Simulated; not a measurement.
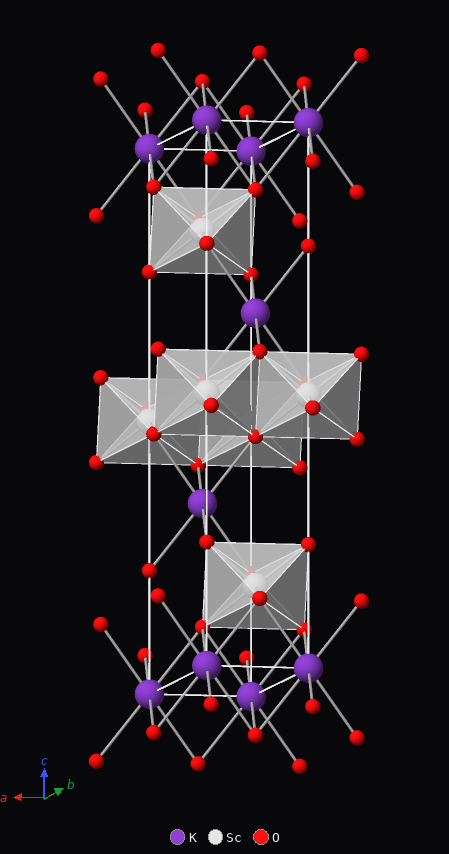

The crystal in a polyhedral representation, seen from a general direction. The conventional unit cell is outlined; an atom on or near a face, edge or corner is repeated at each equivalent position. A few atoms beyond the faces are included. Cell: a = 3.350 Å, b = 3.350 Å, c = 19.056 Å, α = 90.00°, β = 90.00°, γ = 120.00°.

It has the composition KScO2. It belongs to space group R-3m (No. 166) and has a rhombohedral (trigonal R) lattice. The cell has 12 atoms, namely 3 K, 3 Sc, 6 O. The polyhedra are ScO6 octahedra; they share edges. Each K has six O at about 2.8 Å. The Sc atoms are each bonded to six O in a distorted octahedral arrangement at about 2.2 Å. The coordination shell of O holds three Sc and three K in a distorted octahedral arrangement (about 2.2 Å to Sc, 2.8 Å to K). With all bonds counted the structure is a three-dimensional framework. Leaving out the bonds to K, what remains is ScO2 layers parallel to (001).

The structure was taken from a structure listed in the Materials Project. The cell was then strained or its atoms displaced on purpose. The program was used for an electronic-structure calculation on it.

At this level of theory the cell isn't at rest (stretched, at -16 GPa and force components up to 0.9 eV/Å), so its distances can differ from those at equilibrium, the more so the softer the solid.

Cost: the LDA single point behind this (4 atoms in its input) needed 2.9 s on one thread (processor not recorded). The program was a development build.
